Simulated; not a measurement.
System: Pd4S.

Space group P-42_1c. The cell comes from a database of computed structures, not from a measurement.

```
Pd S
1.0
     5.15464    0.00000    0.00000
     0.00000    5.15464    0.00000
     0.00000    0.00000    5.62810
Pd S
8 2
Direct
  0.76813 0.35236 0.84217
  0.85236 0.26813 0.34217
  0.14764 0.73187 0.34217
  0.64764 0.76813 0.15783
  0.26813 0.14764 0.65783
  0.73187 0.85236 0.65783
  0.23187 0.64764 0.84217
  0.35236 0.23187 0.15783
  0.50000 0.50000 0.50000
  0.00000 0.00000 0.00000
```

The calculation used DFT r2SCAN, scalar-relativistic, plane waves, PAW.

What makes up the frontier states of this crystal?

The calculation finds no gap at the Fermi level (semilocal functionals can close small gaps).
The states at the Fermi level: Pd 4d (80 %) and S 3p (20 %) by Löwdin projection on a minimal orbital set; in space Pd about 90 % and S about 10 %.

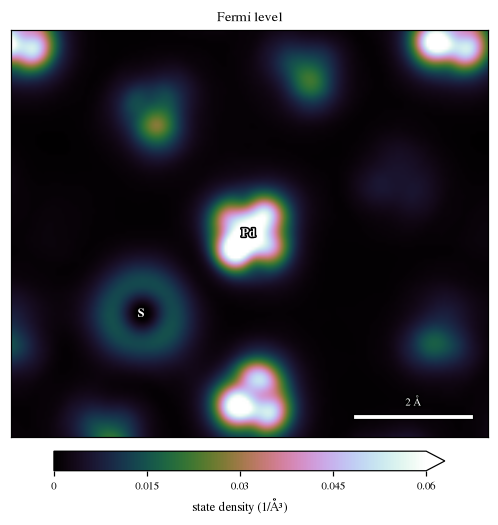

Computed densities of these states (window −0.25 to +0.25 eV about the Fermi level) on the (111) plane of the conventional cell.

Core electrons are frozen (PAW), so the fields are smoothed inside the atomic spheres.

Cost of the run: 100 s on 2 threads of Arm Neoverse V1, with other jobs on the host, peak memory 1.1 GiB.
